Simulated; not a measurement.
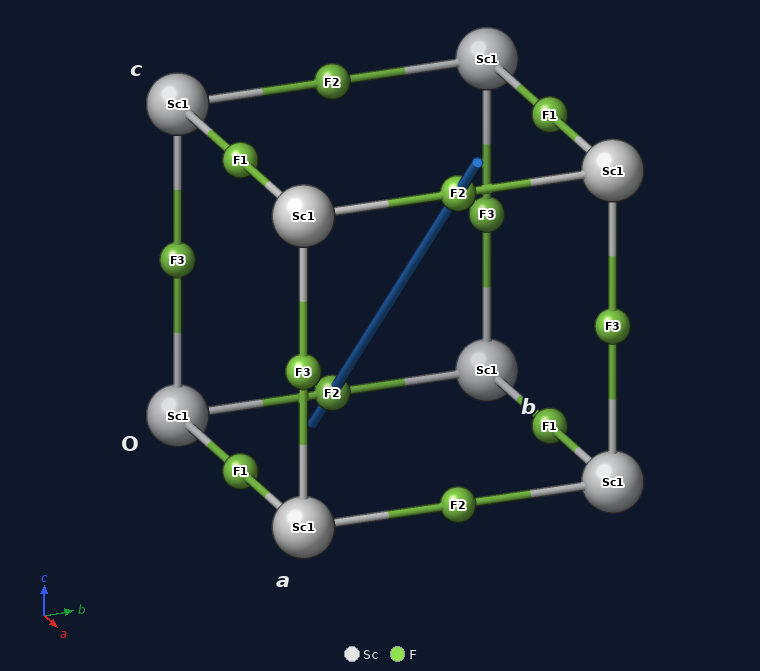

For ScF3, a calculation's input that goes back to an entry of the Crystallography Open Database (an earlier step may have relaxed or displaced it): the coloured rod is the axis of a symmetry operation of the crystal. Symmetry computed with spglib at a tolerance of 0.002 Å; standard conventional cell.

a = 4.062 Å, b = 4.062 Å, c = 4.062 Å, α = 90.00°, β = 90.00°, γ = 90.00°.

| atom | x | y | z |
| --- | --- | --- | --- |
| Sc1 | 0.0000 | 0.0000 | 0.0000 |
| F1 | 0.5000 | 0.0000 | 0.0000 |
| F2 | 0.0000 | 0.5000 | 0.0000 |
| F3 | 0.0000 | 0.0000 | 0.5000 |

Take the operation x, y, z → z, −y+1, x.

Q: What kind of operation is it, and where does it lie?

A: It is a 2-fold rotation, about the line along [1 0 1] through (1/2, 1/2, 1/2).

Q: Onto which atom does it carry each atom (up to whole multiples of a, b and c)?

A: Sc1 → Sc1, F1 → F3, F2 → F2, F3 → F1.

A run of the PBE single point behind this (4 atoms in its input) took 29 s of wall time on one thread of Arm Neoverse V1, with a peak memory of 0.34 GiB. The host was shared, and the program was a development build.
